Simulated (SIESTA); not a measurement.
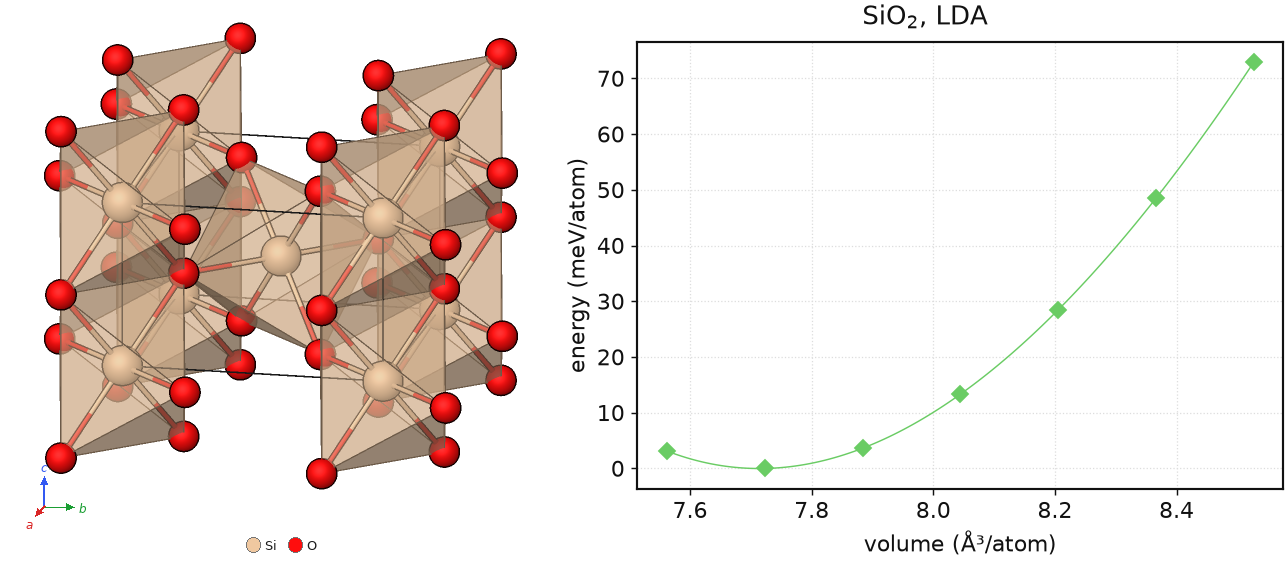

The plot gives the computed energy against volume for SiO₂, space group P4_2/mnm (No. 136). The conventional cell is drawn beside the plot.

The given structure:
```
CELL_PARAMETERS angstrom
4.23317 0.00000 0.00000
0.00000 4.23317 0.00000
0.00000 0.00000 2.69349
ATOMIC_POSITIONS crystal
Si 0.00000 0.00000 0.00000
Si 0.50000 0.50000 0.50000
O 0.80684 0.19316 0.50000
O 0.30684 0.30684 0.00000
O 0.19316 0.80684 0.50000
O 0.69316 0.69316 0.00000
```

Calculation (SIESTA 5.4.2): DFT in numerical atomic orbitals with pseudopotentials, no spin polarisation; energies at scaled volumes of the given cell, shape and fractions fixed, counted from the fit's minimum, third-order Birch-Murnaghan fit. Level: LDA.

```csv
setting,value
k mesh,4×4×8
occupations,Fermi–Dirac
smearing width,0.05 eV
potentials,"PseudoDojo 0.4 standard, converted to PSML, two zetas on semicore shells"
program settings,"basis DZP, mesh cutoff 800 Ry"
```

This calculation gives: equilibrium volume 7.71 Å³/atom and bulk modulus 325 GPa.

Now Si is replaced by Sn on all its sites, which gives SnO₂ in the same structure. The second calculation uses k mesh 4×4×6. Predict the effect.

The equilibrium volume rises from 7.71 to 12.21 Å³/atom (+58 %) and the bulk modulus falls from 325 to 205 GPa (−37 %).

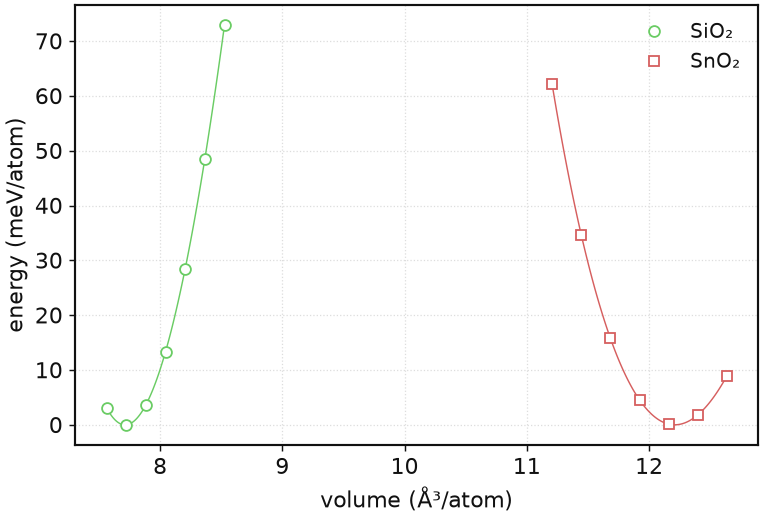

The two results together.

For both, limits of the calculation: mulliken charges of long orbitals; shape and atomic fractions are frozen while scaling, which makes layered, chain and framework solids too stiff.

V0 and the bulk modulus come from third-order Birch–Murnaghan fits.

Time and hardware: of two timed runs behind this (LDA equation of state; inputs of 6 atoms), the shorter took 35 min of wall time and the longer 42 min, on one thread of Intel Xeon at 2.5 GHz (Skylake/Cascade Lake). The hosts were shared with other jobs, which can slow a run.
